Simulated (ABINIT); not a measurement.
**Run report: WS₂, band-structure run (part 2 of 3)**

The same run, continued: WS₂ (3 atoms in the cell); Kohn-Sham DFT of a periodic cell, r2SCAN, JTH PAW PBE v2.0, no spin polarisation (ABINIT 10.8.3); cutoff 653.07 eV, 8×8×8 k-mesh, fermi-dirac of 0.05 eV. The structure derives from an entry of the Crystallography Open Database.

Geometry of the input (Å; fractional positions):
```
1.5790  0.9116  6.1633
-1.5790  0.9116  6.1633
0.0000  -1.8233  6.1633
W  0.0000  0.0000  0.0000
S  0.5810  0.5810  0.5810
S  0.7503  0.7503  0.7503
```

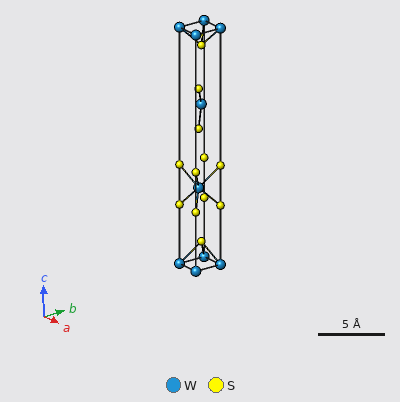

*The input geometry (ball-and-stick view of the cell 3 times as large as that of the calculation, set on its symmetry axes, seen slightly off an axis).*

**What the program printed, continued**
```
--- !EnergyTermsDC
iteration_state     : {dtset: 1, }
comment             : '"Double-counting" decomposition of free energy'
band_energy         : -1.16783682112998E+01
Ewald energy        : -5.99631140753819E+01
psp_core            :  3.87527348340523E+00
xc_dc               : -3.00180916132787E+01
PAW spherical_terms :  5.53016926630518E+01
internal            : -4.24826077535033E+01
'-kT*entropy'       : -3.18550632700942E-09
total_energy_dc     : -4.24826077566888E+01
total_energy_dc_eV  : -1.15601064840377E+03
...

--- !EnergyTermsWithPAWCore
iteration_state     : {dtset: 1, }
comment             : 'Components of total free energy, including PAW core contributions'
Total energy        : -1.69421747029676E+04
Total energy DC     : -1.69421747203229E+04
Total energy (eV)   : -4.61020059689339E+05
Total energy DC (eV): -4.61020060161602E+05
...

 Cartesian components of stress tensor (hartree/bohr^3)
  sigma(1 1)= -1.16864308E-04  sigma(3 2)= -9.16146228E-14
  sigma(2 2)= -1.16864308E-04  sigma(3 1)=  0.00000000E+00
  sigma(3 3)= -7.53133203E-05  sigma(2 1)=  0.00000000E+00

-Cartesian components of stress tensor (GPa)         [Pressure=  3.0308E+00 GPa]
- sigma(1 1)= -3.43826664E+00  sigma(3 2)= -2.69539526E-09
- sigma(2 2)= -3.43826665E+00  sigma(3 1)=  0.00000000E+00
- sigma(3 3)= -2.21579438E+00  sigma(2 1)=  0.00000000E+00

================================================================================
== DATASET  2 ==================================================================

--- !DatasetInfo
iteration_state: {dtset: 2, }
dimensions: {natom: 3, nkpt: 22, mband: 23, nsppol: 1, nspinor: 1, nspden: 1, mpw: 2038, }
cutoff_energies: {ecut:  24.0, pawecutdg:  46.0, }
electrons: {nelect:   2.60000000E+01, charge:   0.00000000E+00, occopt:   3.00000000E+00, tsmear:   1.83747000E-03, }
meta: {optdriver: 0, ionmov: 0, optcell: 0, iscf: -2, paral_kgb: 0, }
...

 mkfilename : getden/=0, take file _DEN from output of DATASET   1.

 mkfilename : getkden/=0, take file _KDEN from output of DATASET   1.

 Real(R)+Recip(G) space primitive vectors, cartesian coordinates (Bohr,Bohr^-1):
 R(1)=  2.9838776  1.7227425 11.6470120  G(1)=  0.1675672  0.0967450  0.0286196
 R(2)= -2.9838776  1.7227425 11.6470120  G(2)= -0.1675672  0.0967450  0.0286196
 R(3)=  0.0000000 -3.4454850 11.6470120  G(3)=  0.0000000 -0.1934899  0.0286196
 Unit cell volume ucvol=  3.5922549E+02 bohr^3
 Angles (23,13,12)=  2.84426739E+01  2.84426739E+01  2.84426739E+01 degrees

 Coarse grid specifications (used for wave-functions):

 getcut: wavevector=  0.0000  0.0000  0.0000  ngfft=  54  54  54
         ecut(hartree)=     24.000   => boxcut(ratio)=   2.01656

 Fine grid specifications (used for densities):

 getcut: wavevector=  0.0000  0.0000  0.0000  ngfft=  80  80  80
         ecut(hartree)=     46.000   => boxcut(ratio)=   2.15744
--------------------------------------------------------------------------------

================================================================================
 Non-SCF case, kpt    1 (  0.00000  0.00000  0.00000), residuals and eigenvalues=
  4.40E-12  5.92E-12  4.43E-12  4.03E-12  4.28E-12  4.48E-12  8.24E-12  2.20E-12
  7.89E-12  4.31E-12  5.42E-12  3.08E-12  4.45E-12  2.59E-12  3.89E-12  2.54E-12
  2.22E-12  8.49E-12  6.04E-12  4.33E-11  2.35E-10  1.12E-06  4.41E-07
 -2.5467E+00 -1.2082E+00 -1.2016E+00 -1.2016E+00 -3.3178E-01 -2.5546E-01
 -2.0864E-02  1.3509E-01  1.3509E-01  1.8230E-01  1.8230E-01  2.0957E-01
  2.2645E-01  3.5785E-01  3.5785E-01  3.6974E-01  3.6974E-01  4.6388E-01
  5.8288E-01  6.0532E-01  6.5701E-01  6.5701E-01  7.2901E-01
 Non-SCF case, kpt    2 (  0.03846  0.00000  0.00000), residuals and eigenvalues=
  4.60E-12  9.99E-12  3.61E-12  3.31E-12  4.72E-12  4.56E-12  6.29E-12  3.63E-12
  2.06E-12  1.91E-12  4.01E-12  4.51E-12  2.11E-12  9.27E-12  9.20E-12  4.74E-12
  3.70E-12  3.23E-12  9.56E-12  3.47E-10  4.00E-07  5.93E-07  1.25E-04
 -2.5467E+00 -1.2082E+00 -1.2018E+00 -1.2016E+00 -3.3080E-01 -2.5518E-01
 -1.9651E-02  1.3253E-01  1.3603E-01  1.7759E-01  1.8071E-01  2.1150E-01
  2.2704E-01  3.5702E-01  3.5928E-01  3.6697E-01  3.6927E-01  4.6855E-01
  5.8684E-01  6.0561E-01  6.5615E-01  6.5966E-01  7.2338E-01
 Non-SCF case, kpt    3 (  0.07692  0.00000  0.00000), residuals and eigenvalues=
  3.56E-12  6.81E-12  3.68E-12  3.80E-12  4.53E-12  8.48E-12  7.51E-12  2.77E-12
  1.69E-12  2.52E-12  2.11E-12  4.10E-12  4.42E-12  7.01E-12  4.26E-12  9.62E-12
  9.56E-12  4.91E-12  9.16E-12  6.58E-12  2.29E-09  2.21E-08  5.71E-06
 -2.5467E+00 -1.2081E+00 -1.2024E+00 -1.2018E+00 -3.2787E-01 -2.5436E-01
 -1.6074E-02  1.2534E-01  1.3880E-01  1.6692E-01  1.7625E-01  2.1393E-01
  2.2832E-01  3.5364E-01  3.6167E-01  3.6179E-01  3.6946E-01  4.8137E-01
  5.9696E-01  6.0631E-01  6.5453E-01  6.6739E-01  7.0503E-01
 Non-SCF case, kpt    4 (  0.11538  0.00000  0.00000), residuals and eigenvalues=
  7.60E-12  7.55E-12  4.65E-12  6.39E-12  3.87E-12  5.00E-12  4.39E-12  7.37E-12
  7.58E-12  2.19E-12  6.09E-12  5.45E-12  2.71E-12  3.39E-12  5.45E-12  4.60E-12
  6.28E-12  3.70E-12  6.59E-12  4.36E-11  1.50E-08  1.16E-06  5.92E-06
 -2.5466E+00 -1.2079E+00 -1.2034E+00 -1.2020E+00 -3.2311E-01 -2.5301E-01
 -1.0332E-02  1.1463E-01  1.4322E-01  1.5385E-01  1.6969E-01  2.1410E-01
  2.2864E-01  3.4502E-01  3.6058E-01  3.6103E-01  3.7463E-01  4.9957E-01
  6.0163E-01  6.1447E-01  6.5365E-01  6.7960E-01  6.8680E-01
 Non-SCF case, kpt    5 (  0.15385  0.00000  0.00000), residuals and eigenvalues=
  7.08E-12  3.02E-12  7.59E-12  3.12E-12  3.04E-12  3.34E-12  9.88E-12  5.29E-12
  6.48E-12  4.66E-12  5.79E-12  4.86E-12  2.57E-12  2.88E-12  3.56E-12  3.71E-12
  6.36E-12  5.95E-12  6.01E-12  5.66E-11  4.02E-09  4.21E-07  3.85E-06
 -2.5465E+00 -1.2076E+00 -1.2047E+00 -1.2023E+00 -3.1665E-01 -2.5119E-01
 -2.8144E-03  1.0182E-01  1.3976E-01  1.4877E-01  1.6216E-01  2.1163E-01
  2.2649E-01  3.3535E-01  3.5723E-01  3.6502E-01  3.8271E-01  5.1912E-01
  5.9994E-01  6.2431E-01  6.5344E-01  6.7462E-01  6.9528E-01
 Non-SCF case, kpt    6 (  0.19231  0.00000  0.00000), residuals and eigenvalues=
  5.23E-12  3.89E-12  9.69E-12  5.79E-12  5.12E-12  3.88E-12  4.27E-12  1.90E-12
  3.63E-12  3.05E-12  4.06E-12  7.82E-12  4.51E-12  6.41E-12  8.28E-12  9.25E-12
  2.21E-12  7.02E-12  7.02E-12  9.17E-11  1.07E-08  3.80E-07  2.75E-05
 -2.5465E+00 -1.2073E+00 -1.2062E+00 -1.2027E+00 -3.0871E-01 -2.4896E-01
  5.7784E-03  8.8313E-02  1.2533E-01  1.5073E-01  1.5879E-01  2.0671E-01
  2.2152E-01  3.2846E-01  3.5374E-01  3.7218E-01  3.9128E-01  5.3353E-01
  6.0000E-01  6.2204E-01  6.5098E-01  6.7628E-01  7.1269E-01
 Non-SCF case, kpt    7 (  0.23077  0.00000  0.00000), residuals and eigenvalues=
  7.84E-12  7.83E-12  6.09E-12  8.00E-12  6.43E-12  7.60E-12  3.06E-12  3.95E-12
  6.96E-12  5.08E-12  3.47E-12  5.51E-12  2.86E-12  6.14E-12  4.61E-12  6.59E-12
  8.95E-12  9.67E-12  7.50E-12  1.02E-10  3.28E-08  2.18E-06  4.49E-04
 -2.5464E+00 -1.2079E+00 -1.2070E+00 -1.2031E+00 -2.9958E-01 -2.4640E-01
  1.4143E-02  7.5607E-02  1.1105E-01  1.4354E-01  1.6531E-01  2.0001E-01
  2.1446E-01  3.2606E-01  3.5097E-01  3.8115E-01  3.9926E-01  5.3704E-01
  5.9626E-01  6.1580E-01  6.5120E-01  6.8173E-01  7.3848E-01
 Non-SCF case, kpt    8 (  0.26923  0.00000  0.00000), residuals and eigenvalues=
  8.32E-12  8.02E-12  3.81E-12  3.97E-12  3.86E-12  3.96E-12  5.41E-12  6.89E-12
  7.80E-12  2.39E-12  6.99E-12  6.52E-12  9.10E-12  9.31E-12  5.60E-12  5.86E-12
  7.14E-12  6.93E-12  7.17E-12  1.53E-11  8.21E-08  2.48E-07  2.26E-04
 -2.5463E+00 -1.2096E+00 -1.2067E+00 -1.2035E+00 -2.8962E-01 -2.4363E-01
  1.9804E-02  6.5823E-02  9.7447E-02  1.3574E-01  1.7309E-01  1.9252E-01
  2.0695E-01  3.2818E-01  3.4948E-01  3.9052E-01  4.0605E-01  5.3168E-01
  5.8466E-01  6.0169E-01  6.6788E-01  6.8238E-01  7.3932E-01
 Non-SCF case, kpt    9 (  0.30769  0.00000  0.00000), residuals and eigenvalues=
  6.21E-12  4.73E-12  4.13E-12  4.19E-12  7.95E-12  3.94E-12  2.59E-12  2.57E-12
  7.36E-12  8.83E-12  9.90E-12  3.44E-12  8.04E-12  4.01E-12  8.76E-12  2.02E-12
  3.67E-12  3.87E-12  8.96E-12  1.51E-11  8.88E-07  4.59E-06  5.53E-05
 -2.5462E+00 -1.2112E+00 -1.2064E+00 -1.2038E+00 -2.7928E-01 -2.4081E-01
  1.9456E-02  6.1313E-02  8.5249E-02  1.2862E-01  1.8061E-01  1.8536E-01
  2.0093E-01  3.3387E-01  3.4958E-01  3.9910E-01  4.1138E-01  5.2140E-01
  5.7037E-01  5.8368E-01  6.7752E-01  6.9217E-01  7.3858E-01
 Non-SCF case, kpt   10 (  0.34615  0.00000  0.00000), residuals and eigenvalues=
  7.54E-12  5.63E-12  7.37E-12  4.25E-12  6.11E-12  2.66E-12  4.53E-12  2.78E-12
  5.70E-12  3.08E-12  2.28E-12  2.07E-12  1.65E-12  5.74E-12  4.46E-12  3.53E-12
  5.22E-12  4.49E-12  3.21E-12  9.77E-12  9.11E-07  5.93E-06  1.40E-05
 -2.5461E+00 -1.2127E+00 -1.2061E+00 -1.2042E+00 -2.6916E-01 -2.3810E-01
  1.3294E-02  6.0249E-02  7.5796E-02  1.2252E-01  1.7962E-01  1.8722E-01
  1.9774E-01  3.4195E-01  3.5128E-01  4.0603E-01  4.1529E-01  5.0704E-01
  5.5368E-01  5.7153E-01  6.7227E-01  7.0523E-01  7.2819E-01
 Non-SCF case, kpt   11 (  0.38462  0.00000  0.00000), residuals and eigenvalues=
  4.21E-12  6.50E-12  7.30E-12  8.75E-12  8.22E-12  9.71E-12  7.38E-12  4.61E-12
  2.16E-12  3.08E-12  6.89E-12  1.80E-12  3.05E-12  7.12E-12  2.89E-12  9.61E-12
  4.58E-12  7.06E-12  4.66E-12  2.87E-12  2.64E-08  2.00E-06  8.42E-07
 -2.5460E+00 -1.2139E+00 -1.2058E+00 -1.2045E+00 -2.5994E-01 -2.3571E-01
  5.1179E-03  5.7082E-02  7.1160E-02  1.1761E-01  1.7568E-01  1.9254E-01
  1.9793E-01  3.5133E-01  3.5416E-01  4.1095E-01  4.1796E-01  4.8853E-01
  5.4035E-01  5.6450E-01  6.6490E-01  7.0671E-01  7.1370E-01
 Non-SCF case, kpt   12 (  0.42308  0.00000  0.00000), residuals and eigenvalues=
  3.63E-12  9.91E-12  5.83E-12  9.54E-12  6.27E-12  4.30E-12  2.37E-12  7.85E-12
  2.20E-12  6.05E-12  3.92E-12  4.18E-12  7.33E-12  3.34E-12  7.07E-12  9.26E-12
  8.92E-12  2.49E-12  8.37E-12  5.51E-12  3.74E-09  1.79E-07  1.93E-06
 -2.5460E+00 -1.2149E+00 -1.2057E+00 -1.2047E+00 -2.5245E-01 -2.3383E-01
 -2.2667E-03  5.2045E-02  6.9750E-02  1.1403E-01  1.7316E-01  1.9634E-01
  2.0077E-01  3.5740E-01  3.6091E-01  4.1399E-01  4.1962E-01  4.6873E-01
  5.3256E-01  5.6043E-01  6.5677E-01  7.0041E-01  7.0514E-01
 Non-SCF case, kpt   13 (  0.46154  0.00000  0.00000), residuals and eigenvalues=
  5.26E-12  2.57E-12  6.29E-12  5.70E-12  6.19E-12  5.72E-12  3.95E-12  2.77E-12
  8.77E-12  8.74E-12  3.86E-12  8.13E-12  5.72E-12  5.81E-12  9.89E-12  6.79E-12
  4.51E-12  3.47E-12  2.71E-12  8.33E-12  9.53E-10  1.23E-07  4.06E-07
 -2.5459E+00 -1.2155E+00 -1.2055E+00 -1.2049E+00 -2.4751E-01 -2.3263E-01
 -7.3010E-03  4.8286E-02  6.9013E-02  1.1186E-01  1.7173E-01  1.9860E-01
  2.0411E-01  3.5997E-01  3.6895E-01  4.1567E-01  4.2052E-01  4.5269E-01
  5.2879E-01  5.5843E-01  6.5027E-01  6.9131E-01  7.0408E-01
 Non-SCF case, kpt   14 (  0.50000  0.00000  0.00000), residuals and eigenvalues=
  4.17E-12  2.47E-12  5.33E-12  2.79E-12  5.41E-12  5.36E-12  3.95E-12  7.45E-12
  5.28E-12  3.17E-12  1.48E-12  4.08E-12  9.09E-12  7.31E-12  6.76E-12  6.70E-12
  2.60E-12  4.97E-12  7.96E-12  2.97E-12  2.56E-10  1.26E-07  7.24E-09
 -2.5459E+00 -1.2157E+00 -1.2055E+00 -1.2049E+00 -2.4578E-01 -2.3221E-01
 -9.0839E-03  4.6951E-02  6.8723E-02  1.1113E-01  1.7125E-01  1.9934E-01
  2.0556E-01  3.6094E-01  3.7237E-01  4.1629E-01  4.2080E-01  4.4618E-01
  5.2769E-01  5.5786E-01  6.4778E-01  6.8809E-01  7.0377E-01
 Non-SCF case, kpt   15 (  0.50000  0.02266 -0.02266), residuals and eigenvalues=
  4.85E-12  5.56E-12  7.40E-12  8.31E-12  2.86E-12  7.69E-12  5.59E-12  9.84E-12
  9.15E-12  2.79E-12  4.06E-12  5.74E-12  6.68E-12  3.34E-12  9.58E-12  8.37E-12
  7.20E-12  5.03E-12  6.88E-12  2.63E-12  5.97E-10  1.46E-07  2.77E-07
 -2.5459E+00 -1.2156E+00 -1.2055E+00 -1.2051E+00 -2.4528E-01 -2.3198E-01
 -7.8490E-03  4.6015E-02  6.8908E-02  1.1114E-01  1.7091E-01  1.8970E-01
  2.1167E-01  3.5966E-01  3.7323E-01  4.1549E-01  4.1990E-01  4.4795E-01
  5.3442E-01  5.6116E-01  6.4913E-01  6.8018E-01  7.0708E-01
 Non-SCF case, kpt   16 (  0.50000  0.04531 -0.04531), residuals and eigenvalues=
  8.45E-12  1.00E-11  5.63E-12  6.57E-12  7.82E-12  8.75E-12  7.06E-12  6.90E-12
  3.93E-12  2.50E-12  3.24E-12  4.68E-12  4.54E-12  7.35E-12  4.35E-12  4.96E-12
  7.22E-12  8.84E-12  3.93E-12  3.05E-12  1.51E-09  9.05E-09  1.64E-06
 -2.5459E+00 -1.2153E+00 -1.2056E+00 -1.2054E+00 -2.4386E-01 -2.3132E-01
 -4.2022E-03  4.3201E-02  6.9531E-02  1.1143E-01  1.6943E-01  1.7431E-01
  2.1769E-01  3.5611E-01  3.7554E-01  4.0600E-01  4.2637E-01  4.5301E-01
  5.5178E-01  5.7035E-01  6.5122E-01  6.6616E-01  7.1053E-01
 Non-SCF case, kpt   17 (  0.50000  0.06797 -0.06797), residuals and eigenvalues=
  5.98E-12  3.45E-12  8.32E-12  8.37E-12  2.45E-12  7.71E-12  5.63E-12  2.42E-12
  8.28E-12  2.33E-12  1.89E-12  2.61E-12  1.96E-12  9.09E-12  8.08E-12  8.96E-12
  3.28E-12  4.94E-12  2.66E-12  5.55E-11  1.46E-09  1.03E-07  4.30E-06
 -2.5459E+00 -1.2149E+00 -1.2064E+00 -1.2054E+00 -2.4168E-01 -2.3034E-01
  1.6800E-03  3.8728E-02  7.0615E-02  1.1246E-01  1.5531E-01  1.6757E-01
  2.2275E-01  3.5054E-01  3.7890E-01  3.9519E-01  4.3543E-01  4.6110E-01
  5.7490E-01  5.8346E-01  6.3835E-01  6.6680E-01  7.1191E-01
 Non-SCF case, kpt   18 (  0.50000  0.09063 -0.09063), residuals and eigenvalues=
  5.05E-12  7.07E-12  7.12E-12  6.07E-12  5.63E-12  3.06E-12  2.39E-12  7.93E-12
  9.56E-12  4.58E-12  7.14E-12  3.13E-12  7.98E-12  5.53E-12  4.03E-12  4.28E-12
  2.83E-12  6.08E-12  8.38E-12  1.17E-11  2.33E-11  4.42E-08  2.38E-06
```

Time and hardware: the r2SCAN band structure behind this (3 atoms in its input) took 13 min of wall time on one thread of Intel Xeon 6975P-C (Granite Rapids). Launch command: `abinit run.abi > log 2>&1`. The host was shared with other jobs.
